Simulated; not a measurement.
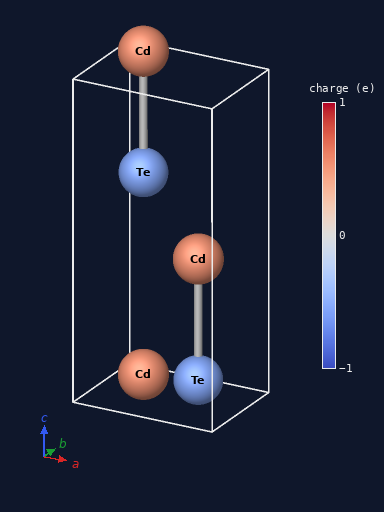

Drawn in the ball-and-stick manner and seen slightly off an axis. The frame is the simulation cell; atoms at its boundary are shown with their periodic copies. The atoms of this CdTe cell are coloured by their Bader charge.

Method used: DFT PBE, scalar-relativistic, plane waves, PAW. It ran with 420 eV cutoff, k-point mesh 10×10×6, Gaussian smearing of 0.02 eV, no spin polarisation.

What do the colours say about charge transfer?

Most positive: Cd; most negative: Te. Charges: about Cd +0.5 e; Te -0.5 e.

Source of the structure: a structure listed in the Materials Project. Earlier steps of the study, as a rule a relaxation of our own, may have changed the cell and positions, so they can lie some per cent off the listed ones. An electronic-structure calculation with the program was run on it.

Cost: the PBE single point behind this (4 atoms in its input) needed 9.2 min on one thread of Intel Xeon at 2.5 GHz (Skylake/Cascade Lake), with a peak memory of 1.4 GiB. The host was shared, so the time is rough. The program was a development build.
